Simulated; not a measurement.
# Calculations on TiNi

**1. Relaxation**

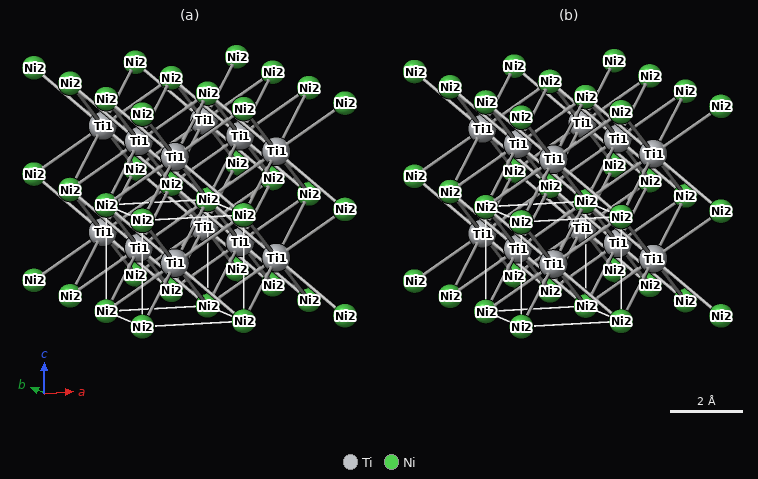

The structure of crystalline TiNi (set up in Pm-3m) before (left) and after (right) a relaxation, at one scale.

A ball-and-stick model of the cell of the calculation, repeated 2 × 3 × 2 with one cell outlined, seen slightly off an axis.

Method: DFT PBEsol, scalar-relativistic, plane waves, PAW.

Input file:
```yaml
crystal:
  lattice:
    - [3.015, 0.0, 0.0]
    - [0.0, 3.015, 0.0]
    - [0.0, 0.0, 3.015]
  atoms:
    - { symbol: Ti, position: [0.5, 0.5, 0.5], spin: 0.31 }
    - { symbol: Ni, position: [0.0, 0.0, 0.0], spin: 0.25 }
basis:
  ecutwfc: 420
kpoints:
  mp_grid: { grid: [14, 14, 14] }
hamiltonian:
  xc: pbesol
scf:
  occupations: { method: gaussian, width: 0.1 }
output:
  forces: true
  stress: true
  eigenvalues: true
  populations: true
  write_density: true
  write_potential: true
  elf: true
  volumetric_format: npy
magnetization:
  spin_polarized: true
relax:
  adjacent_minimum: "off"
  f_tol: 0.005
  max_steps: 80
  cell: { stress_tol: 0.05 }
```

Run as
```bash
dft run input.yaml --threads 1 --pin off --max-ram 2560MiB --backend cpu --events-out ev --progress --plain --runs-dir out
```

Summarise the run.

Answer. No atom moves by more than 0.005 Å relative to the cell. Cell: a = b = c 3.015 → 2.971 Å (−1.5 %). Volume −4.3 %. Some distances before and after: Ti1–Ti1 3.015 → 2.971 Å, Ti1–Ni2 2.611 → 2.573 Å. The space group stays Pm-3m (No. 221). Over 2 accepted moves (3 points after the start) the energy falls by 13.7 meV per atom. All forces vanish by symmetry, so only the cell relaxes. Pressure: −7.12 GPa at the start and −0.02 GPa at the end. At 1 point the geometry stayed and the basis and grid were re-selected for the new cell (energy shift of 0.1 meV per atom at most each time). The program noted that the starting moments weren't kept. Cost: 51 s on 1 thread of Arm Neoverse V1 (shared host), peak memory 0.42 GiB.

**2. Relaxation**

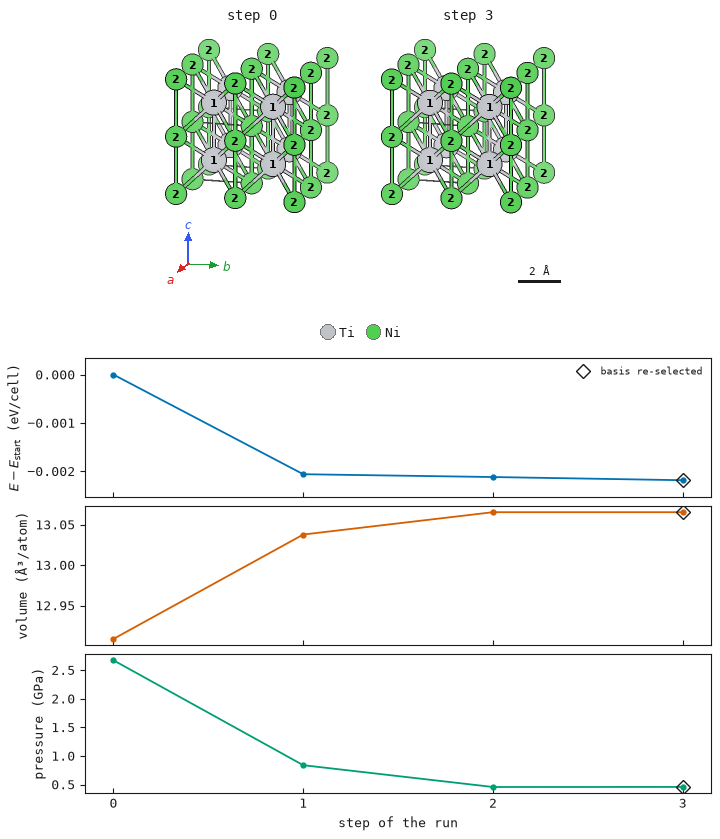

First and last geometry of a relaxation of a crystal of TiNi (set up in P4/mmm), with the history of the run. Style: ball-and-stick. Shown: the cell of the calculation, repeated 2 × 2 × 2 with one cell outlined, slightly off an axis.

Case: uniaxial strain along c of -3.0 %; a, b and atoms relaxed.

All numbers below come from DFT PBEsol, scalar-relativistic, plane waves, PAW. (plane-wave cutoff 420 eV; k-point mesh 18 × 18 × 18; occupations gaussian; smearing width 0.1 eV; no spin polarisation; cell relaxed at fixed c, angles; force threshold 0.008 eV/Å; at most 40 steps)

Question: What do the curves and the structures tell?

Answer: It converged. Over 2 accepted moves (3 points after the start) the energy falls by 2.2 meV per cell of the calculation. All forces vanish by symmetry, so only the cell relaxes. The pressure goes from 2.67 to 0.46 GPa. At 1 point the geometry stayed and the basis and grid were re-selected for the new cell (energy shift of 0.1 meV per cell of the calculation at most each time). No atom moves by more than 0.005 Å relative to the cell. The volume changes by +1.2 %, with a = b 2.993 → 3.011 Å (+0.6 %), c unchanged at 2.882 Å. Near-neighbour distances that change, for instance: Ti1–Ti1 2.993 → 3.011 Å, Ti1–Ni2 2.560 → 2.571 Å.

| step | E − E(0), meV/atom | pressure, GPa | volume, Å³/atom | note |
| --- | --- | --- | --- | --- |
| 0 | 0.00 | 2.67 | 12.909 |  |
| 1 | -1.03 | 0.84 | 13.038 |  |
| 2 | -1.06 | 0.46 | 13.065 |  |
| 3 | -1.09 | 0.46 | 13.065 | same geometry, new basis |

Limits of the set-up: an element that often carries a moment was run without spin polarisation.

**3. A change**

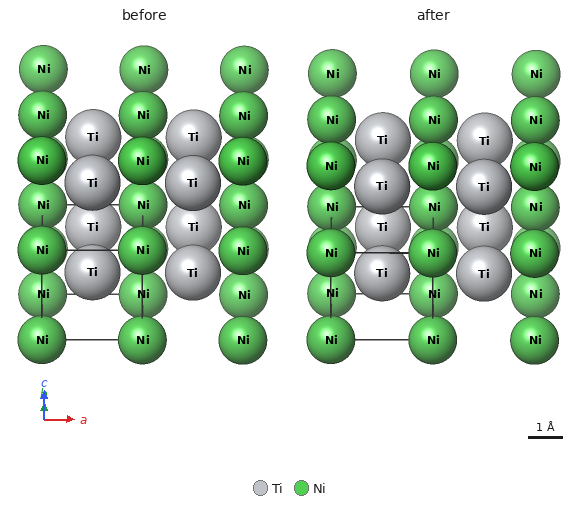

Left: crystalline TiNi (set up in Pm-3m). Right: the same structure after one change, at the same scale. The picture is a spheres-only view of the cell of the calculation, repeated 2 × 2 × 2 with one cell outlined, seen from a free direction.

Theory: DFT PBEsol, scalar-relativistic, plane waves, PAW. Settings: plane-wave cutoff 420 eV; k-point mesh 18 × 18 × 18; occupations gaussian; smearing width 0.1 eV; no spin polarisation.

Q: What distinguishes the right structure from the left one?

A: Uniaxial strain along c, −3.0 %, is applied. The a and b axes and the atoms are relaxed.

Q: And its effect?

A: The volume changes by −0.3 %, with a = b 2.971 → 3.011 Å (+1.4 %), c 2.971 → 2.882 Å (−3.0 %). The atoms keep their places relative to the cell (all moves are under 0.005 Å). Some distances before and after: Ti–Ti 2.971 → 2.882 to 3.011 Å, Ni–Ni 2.971 → 2.882 to 3.011 Å. The space group (tolerance 0.01 Å) goes from Pm-3m (No. 221) to P4/mmm (No. 123). Energy change: +2.2 meV per atom. Pressure: −0.1 GPa before, 0.5 GPa after. The principal stresses (compression positive) are 1.4 GPa along c and none across it.

Limits of the set-up: an element that often carries a moment was run without spin polarisation.
